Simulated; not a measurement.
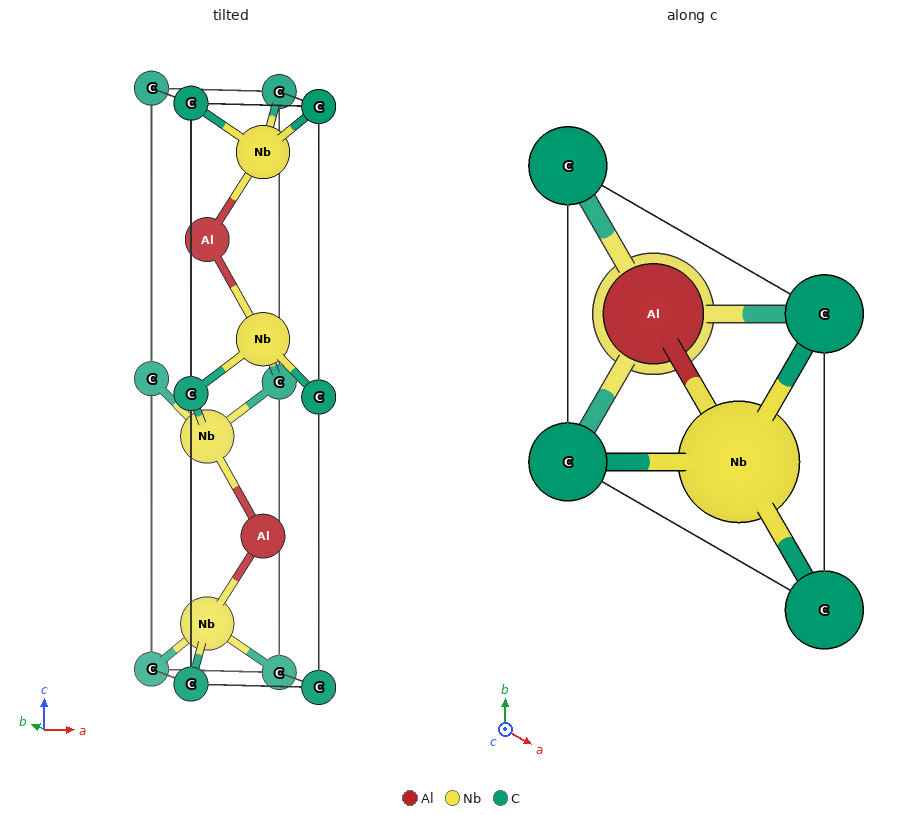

We look at a ball-and-stick model of the crystal slightly off an axis and along the c axis. The lines enclose the conventional unit cell; boundary atoms appear with their images.

Nb2AlC, space group P6_3/mmc (No. 194), a = 3.117 Å, b = 3.117 Å, c = 13.944 Å, α = 90.00°, β = 90.00°, γ = 120.00°. Provenance: a structure listed in the Materials Project. Earlier steps of the study, as a rule a relaxation of our own, may have changed the cell and positions, so they can lie some per cent off the listed ones. It was run through an electronic-structure code as a DFT input.

This one geometry was computed with an electronic-structure code (DFT, plane waves, PAW) at three levels of theory: LDA, PBE and r2SCAN.

**Which level gives the highest pressure at this volume, and what does that say about its equilibrium volume?**

Highest: PBE (0.0 GPa), which points to the largest equilibrium volume. Lowest, with the smallest volume: LDA (-8.5 GPa). Levels within 0.5 GPa of each other can't be told apart.

**How does the band gap change with the level of theory?**

All levels give a metal.

**Collect the results in a table.**

| level | cutoff (eV) | k-mesh of the run's cell | gap (eV) | pressure (GPa) |
| --- | --- | --- | --- | --- |
| LDA | 420 | 12×12×4 | metal | -8.5 |
| PBE | 420 | 12×12×4 | metal | 0.0 |
| r2SCAN | 500 | 12×12×4 | metal | -1.3 |

Gaps are taken on the k-mesh or band path of each run.

Wall time of the runs with 8 atoms in the input: LDA single point, 63 s; PBE single point, 66 s; r2SCAN single point, 92 s. They ran on one thread of Intel Xeon 6975P-C (Granite Rapids). Launch command: `dft run input.yaml --threads 1 --pin off --max-ram 2560MiB --backend cpu --events-out ev --progress --plain --runs-dir out`. The times give a sense of scale, and aren't a controlled comparison. The hosts were shared, so the times are rough. The program was a development build.
